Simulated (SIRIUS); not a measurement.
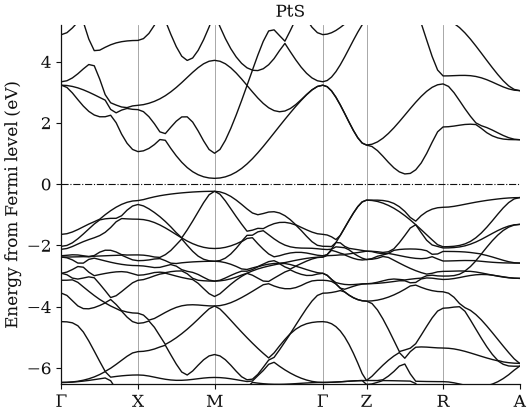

Band structure. Energies are counted from the Fermi level. The path runs straight from each named point to the next.

### What lattice type does the k path imply?

A primitive tetragonal lattice: the path Γ–X–M–Γ–Z–R–A runs through the special points of its Brillouin zone.

System: PtS, space group P4_2/mmc (No. 131), 4 atoms in the cell.

```cif
data_structure
_symmetry_space_group_name_H-M 'P 1'
_symmetry_Int_Tables_number 1
_cell_length_a 3.4945
_cell_length_b 3.4945
_cell_length_c 6.1163
_cell_angle_alpha 90.000
_cell_angle_beta 90.000
_cell_angle_gamma 90.000
_cell_volume 74.69
loop_
_atom_site_label
_atom_site_type_symbol
_atom_site_fract_x
_atom_site_fract_y
_atom_site_fract_z
_atom_site_occupancy
Pt1 Pt 0.00000 0.50000 0.00000 1
Pt2 Pt 0.50000 0.00000 0.50000 1
S1 S 0.00000 0.00000 0.25000 1
S2 S 0.00000 0.00000 0.75000 1
```

Method: PBEsol, PseudoDojo 0.4.1 PBE standard (scalar relativistic), no spin polarisation, no spin-orbit coupling, 4×4×2 k mesh, 1152 eV cutoff, Fermi-Dirac smearing of 0.05 eV (SIRIUS).

### Read off the fundamental gap and say whether it is direct.

The bands leave a gap. The gap along this path is 0.42 eV and direct: both edges lie at M.

### How many bands meet at the valence-band top?

Two bands meet at the valence-band top at M: it is doubly degenerate (spin aside).

### What are the direct gaps at X, Γ and Z?

The direct gaps are 1.60 eV at X, 4.87 eV at Γ and 1.80 eV at Z.

### How much do the top valence band and the lowest conduction band disperse along the path?

The top valence band spans 1.6 eV and the lowest conduction band 3.0 eV.

The k mesh is coarse (spacing up to 0.51 Å⁻¹), so the values aren't converged. The potentials were made for another functional. Spin-orbit coupling is left out, which matters for Pt. LDA, GGA and most meta-GGA functionals understate gaps. The cell comes from a database of computed structures, and whether it is the stable form of this composition wasn't checked.

The PBEsol band structure behind this (4 atoms in its input) took 9.3 min of wall time on 4 threads of Intel Xeon at 2.5 GHz (Skylake/Cascade Lake). The host was shared with other jobs.
